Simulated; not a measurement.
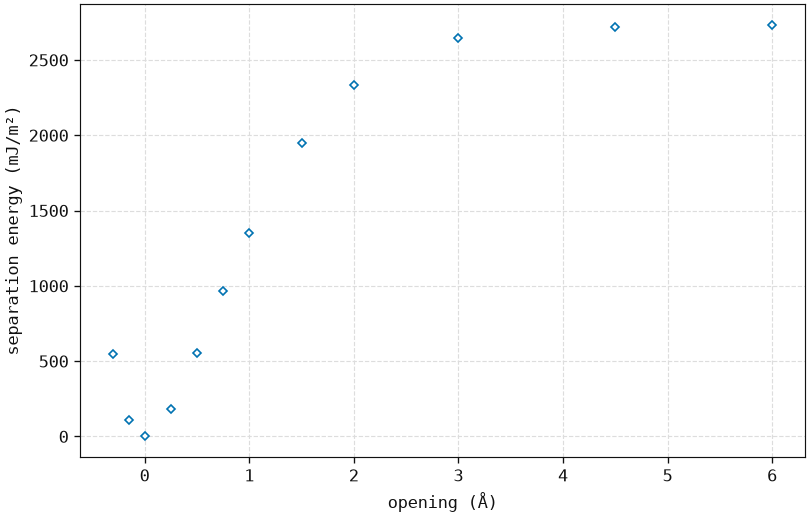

The figure shows the separation energy against opening.

How it was computed, with an electronic-structure code: rigid opening of a crystal across a plane by lengthening cell vector c along the normal, one cut a cell, unrelaxed, by plane-wave density functional theory with PAW datasets, free energies less that of the undisturbed cell; scalar-relativistic. Level: PBEsol, no spin polarisation.

Question: For which of these solids was it computed?
A. AlGaAs₂, R3m (No. 160), 22.8 Å³/atom
B. TaAs, I4_1md (No. 109), 17.0 Å³/atom
C. GePt, Pnma (No. 62), 16.2 Å³/atom

Answer: A, AlGaAs₂: separation energy from 0.0 mJ/m² to 2733.5 mJ/m². The others give: TaAs, separation energy from 0.0 mJ/m² to 7922.3 mJ/m²; GePt, separation energy from 0.0 mJ/m² to 3532.4 mJ/m².

For AlGaAs₂, limits of the calculation: gap closes along the scan on a mesh chosen for the insulator.

Timing: 24 of the runs behind this (PBEsol single point; inputs of 8 to 16 atoms) took 9.1 s to 3.5 min of wall time each (median 26 s), on 2 threads of Intel Xeon 6975P-C (Granite Rapids) or Intel Xeon Platinum 8375C (Ice Lake). The hosts were shared, so the times are rough. The program was a development build.
